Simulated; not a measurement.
Si₇PO₁₆ (cell charge +1, with a compensating background) (cell with a defect)

```
CELL_PARAMETERS angstrom
-4.98175 -4.98175 0.00000
-4.98175 4.98175 0.00000
0.00000 0.00000 -7.33543
ATOMIC_POSITIONS crystal
P 0.50000 0.00000 0.50000
Si 0.50000 0.50000 0.99456
Si 0.00000 0.50000 0.50000
Si 0.00000 0.00000 0.00544
Si 0.25301 0.25621 0.24962
Si 0.24379 0.75301 0.75038
Si 0.74699 0.74379 0.24962
Si 0.75621 0.24699 0.75038
O 0.34042 0.08233 0.38124
O 0.33184 0.58028 0.86548
O 0.82297 0.57515 0.37820
O 0.82752 0.07622 0.87854
O 0.08028 0.16816 0.13452
O 0.07515 0.67703 0.62180
O 0.57622 0.67248 0.12146
O 0.58233 0.15958 0.61876
O 0.42378 0.32752 0.12146
O 0.41767 0.84042 0.61876
O 0.91972 0.83184 0.13452
O 0.92485 0.32297 0.62180
O 0.17703 0.42485 0.37820
O 0.17248 0.92378 0.87854
O 0.65958 0.91767 0.38124
O 0.66816 0.41972 0.86548
```

All numbers below come from an electronic-structure code, DFT PBEsol, scalar-relativistic, plane waves, PAW.

In a PAW calculation such maps are meaningful between the atoms, not at the nuclei.

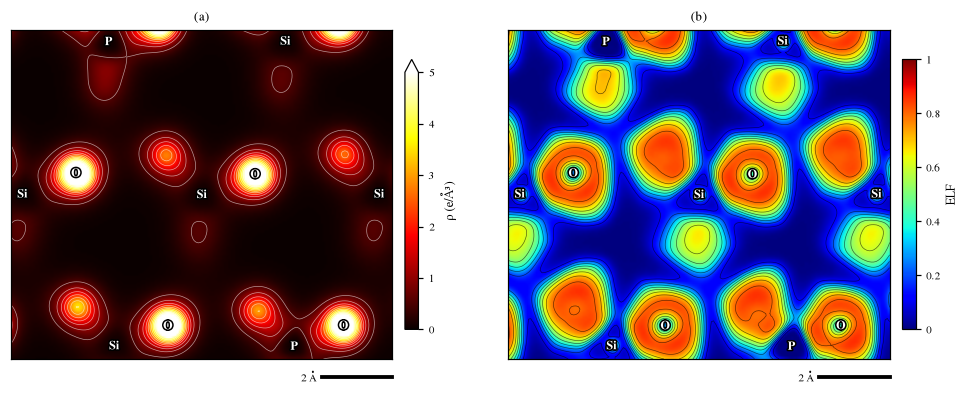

Figure 1. (a) valence electron density; (b) electron localisation function on the (111) plane of the calculation cell.

What do the fields say about this system?

- Atoms in the plane: P, Si and O.
- Atoms just off the plane (O, 0.5 Å away) can leave unmarked features too.
- P–O (1.54 Å): ρ is about 1.7 e/Å³ halfway; the ELF peaks at about 0.85 between the atoms (a polar covalent bond).
- Si–O (1.62 Å): the density is about 1.2 e/Å³ at the midpoint; the ELF peaks at about 0.85 between the atoms; a short, strongly polar bond.
- Between the atoms the lowest density in this plane is 0.003 e/Å³.
- The ELF also peaks beside O, away from the bonds: lone-pair regions.

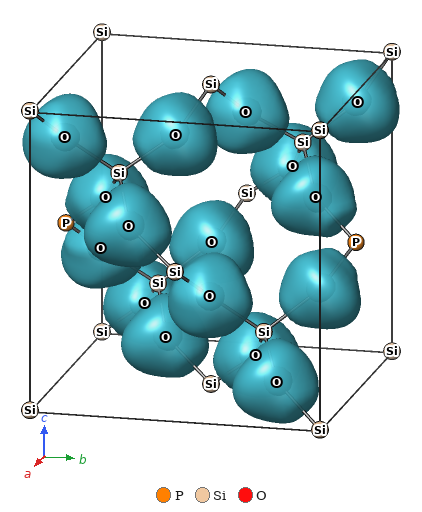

Figure 2. Isosurface of the electron localisation function at 0.65 (cyan), seen slightly off an axis. Core shells and regions of very low density are left out. Sticks mark near contacts.

Describe the localisation domains.

The ELF exceeds this value in 16 regions on O in which the atom's valence shell and bonds are merged, counted in one cell of 24 atoms. Regions shared between cells count once. Along the contacts the grid gives the following. Si–O (1.61 Å): the ELF peaks at about 0.85 between the atoms (a polar covalent bond).

Does the calculation give a band gap?

It is gapped, with a Kohn–Sham gap of 6.7 eV at the computed k-points (the band edges may lie off the mesh, which would make the gap smaller).

The PBEsol relaxation behind this (24 atoms in its input) took 5.2 s of wall time on 8 threads of Arm Neoverse V2, with a peak memory of 0.51 GiB. The command was `dft run input.yaml --threads 8 --pin off --max-ram 16384MiB --backend cpu --events-out ev --progress --plain --runs-dir out`. The host was shared, so the time is rough. The program was a development build.
